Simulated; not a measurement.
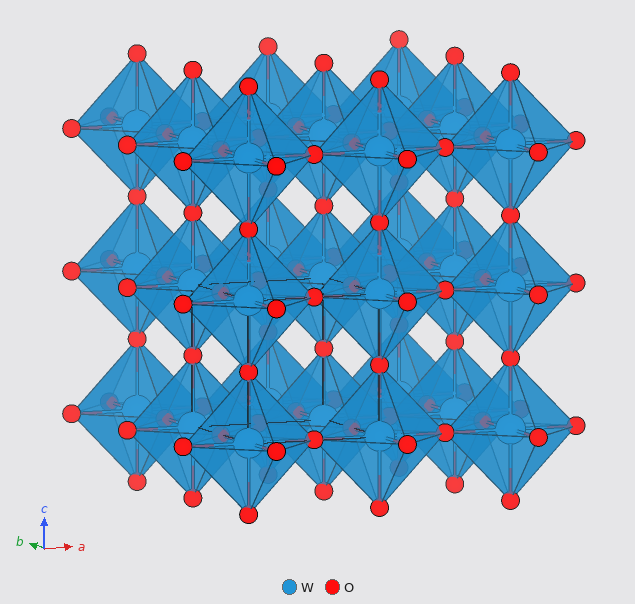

A polyhedral rendering, viewed from a general direction. The unit cell (solid box) is repeated to 2×2×2 cells. A few atoms beyond the faces are included.

The structure is one of WO3. Strictly the space group is P4/mmm (No. 123, within 0.01 Å). It is a distorted form of a primitive cubic structure, space group Pm-3m (No. 221) within 0.25 Å: ReO₃ type. It has 4 atoms to the cell (1 W, 3 O). The polyhedra are WO6 octahedra; they share corners. W sits among six O in an octahedral arrangement. O is coordinated by two W in a linear arrangement. The bonds build a three-dimensional framework.

The structure was taken from a structure listed in the Materials Project. The cell was then strained or its atoms displaced on purpose. It was run through an electronic-structure code as a DFT input.

Cost: the PBEsol single point behind this (4 atoms in its input) needed 6.2 s (wall time) on one thread (processor not recorded). The program was a development build.
